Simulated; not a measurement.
A series of calculations on ZrCu

### A change

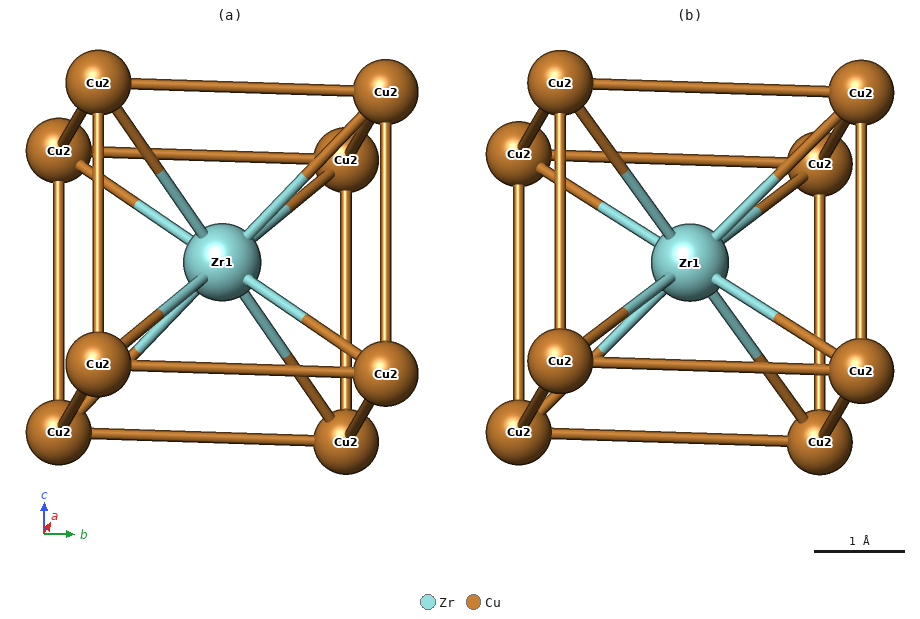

Left: a symmetric starting cell of ZrCu. Right: the same structure after one change, at the same scale. A ball-and-stick model of the cell of the calculation, seen from a free direction.

Level of theory: DFT PBE, scalar-relativistic, plane waves, PAW. Set-up: plane-wave cutoff 420 eV; k-point mesh 12 × 12 × 12; occupations gaussian; smearing width 0.1 eV; no spin polarisation.

Question: What distinguishes the right structure from the left one?

Answer: The cell is strained by −1.2 % along c and +4.8 % across it (volume +8.4 %), the atoms keeping their fractional coordinates. No relaxation follows. The starting cell wasn't computed here and needn't be at equilibrium, so the pressure needn't be due to the change alone.

Question: What does the change do?

Answer: The pressure is −6.6 GPa (not all of it need come from the change, since the unchanged cell can be under pressure at this level too). The principal stresses (compression positive) are −5.6 GPa along c and −7.1 GPa across it. All forces vanish by symmetry. Near-neighbour distances before and after: Zr–Zr 3.253 → 3.213 to 3.408 Å, Cu–Cu 3.253 → 3.213 to 3.408 Å, Cu–Zr 2.817 → 2.896 Å. The space group (tolerance 0.01 Å) goes from Pm-3m (No. 221) to P4/mmm (No. 123).

### A change

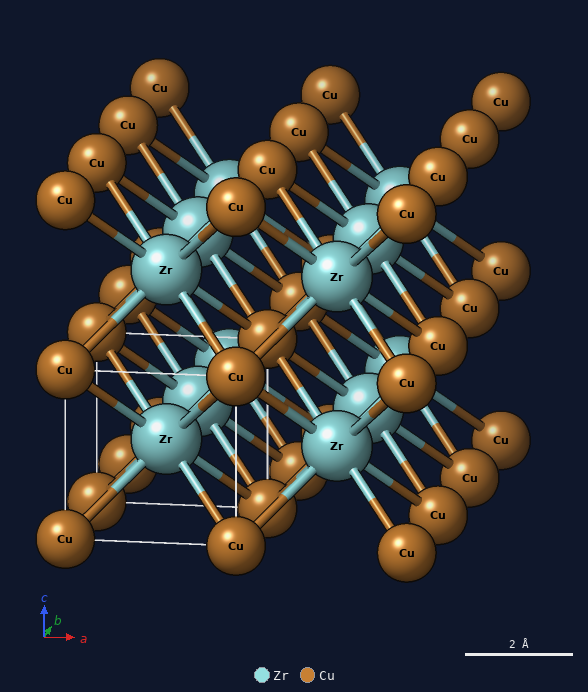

Reference structure: a symmetric starting cell of ZrCu. A ball-and-stick model of the cell of the calculation, repeated 2 × 3 × 2 with one cell outlined, seen slightly off an axis.

Method: DFT PBE, scalar-relativistic, plane waves, PAW. Set-up: plane-wave cutoff 420 eV; k-point mesh 14 × 14 × 14; occupations gaussian; smearing width 0.1 eV; no spin polarisation.

Now this is done to it. All lengths are scaled by +5.0 % (volume +15.6 %), the atoms keeping their fractional coordinates. No relaxation follows. The starting cell wasn't computed here and needn't be at equilibrium, so the pressure needn't be due to the change alone.

Input file:
```yaml
crystal:
  lattice:
    - [3.4140614501, 0.0, 0.0]
    - [0.0, 3.4140614501, 0.0]
    - [0.0, 0.0, 3.4140614501]
  atoms:
    - { symbol: Zr, position: [0.5, 0.5, 0.5] }
    - { symbol: Cu, position: [0.0, 0.0, 0.0] }
basis:
  ecutwfc: 420
kpoints:
  mp_grid: { grid: [14, 14, 14] }
hamiltonian:
  xc: pbe
scf:
  occupations: { method: gaussian, width: 0.1 }
output:
  forces: true
  stress: true
  eigenvalues: true
```

**What is the effect?**

The pressure is −11.6 GPa (not all of it need come from the change, since the unchanged cell can be under pressure at this level too). All forces vanish by symmetry. Some distances before and after: Cu–Zr 2.817 → 2.957 Å. The space group stays Pm-3m (No. 221).

The changed structure in the same view:

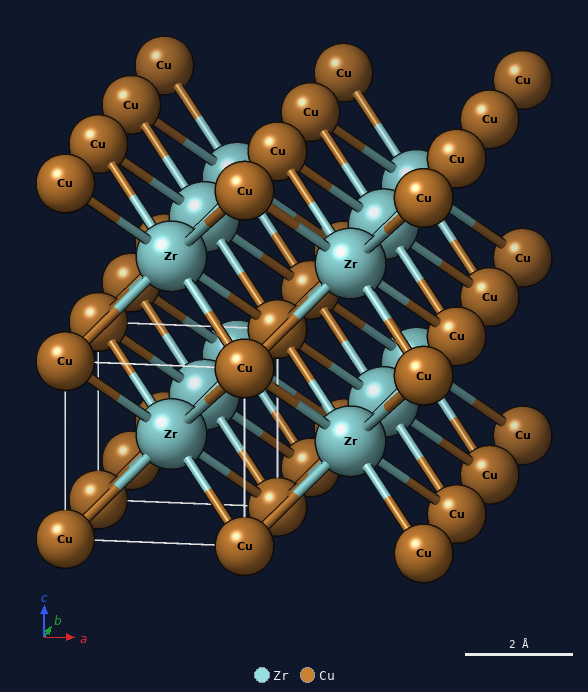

### Distortion

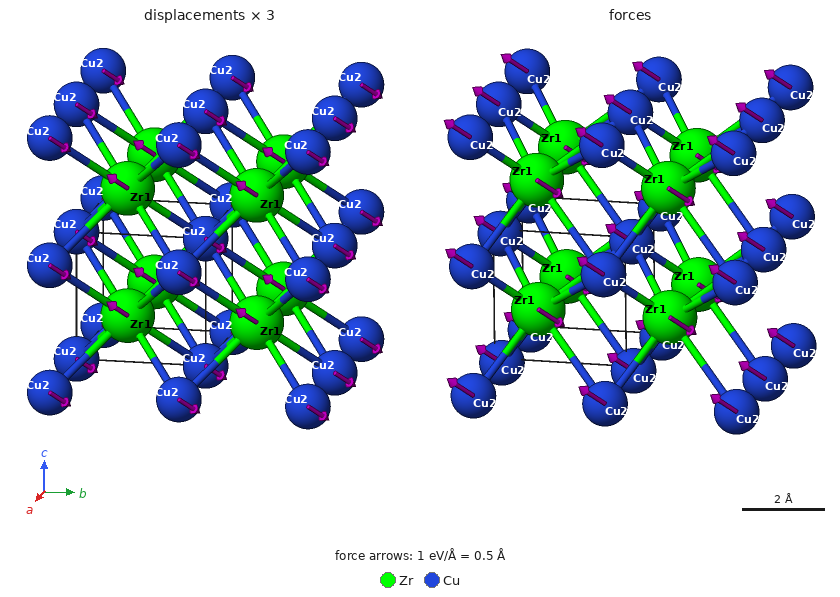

Left: a symmetric starting cell of ZrCu, with purple arrows for the displacements applied to it (without the part that the change of the cell carries along). Right: the displaced structure with the computed forces. Besides, the cell is strained by +3.7 % along [1 −1 1] and +0.7 % across it (volume +5.3 %). Style: ball-and-stick. Shown: the cell of the calculation, repeated 2 × 2 × 2 with one cell outlined, slightly off an axis.

The calculation used DFT PBE, scalar-relativistic, plane waves, PAW. Settings: plane-wave cutoff 420 eV; k-point mesh 12 × 12 × 12; occupations gaussian; smearing width 0.1 eV; no spin polarisation.

Q: Describe the distortion and the response.

A: Atoms are displaced by 0.26 Å relative to the cell: Cu2 0.26 Å along [−1 1 −1], Zr1 0.26 Å along [1 −1 1]. No relaxation follows. The starting cell wasn't computed here and needn't be at equilibrium, so the pressure needn't be due to the change alone. The pressure is 3.2 GPa (not all of it need come from the change, since the unchanged cell can be under pressure at this level too). The principal stresses (compression positive) are 10.6 GPa along [1 −1 1] and −0.4 GPa across it. The largest forces, 1.9 eV/Å, act on Zr1 and Cu2; on Zr1 it points along [−1 1 −1]. The forces point straight back along the displacements (cosine −1.00). Near-neighbour distances before and after: Cu–Zr 2.817 → 2.404 to 3.441 Å. The space group (tolerance 0.01 Å) goes from Pm-3m (No. 221) to R3m (No. 160).

Timing: 3 timed runs behind this (PBE single point; inputs of 2 atoms) took 3.4 to 12 s of wall time each, on one thread (processor not recorded). The program was a development build.
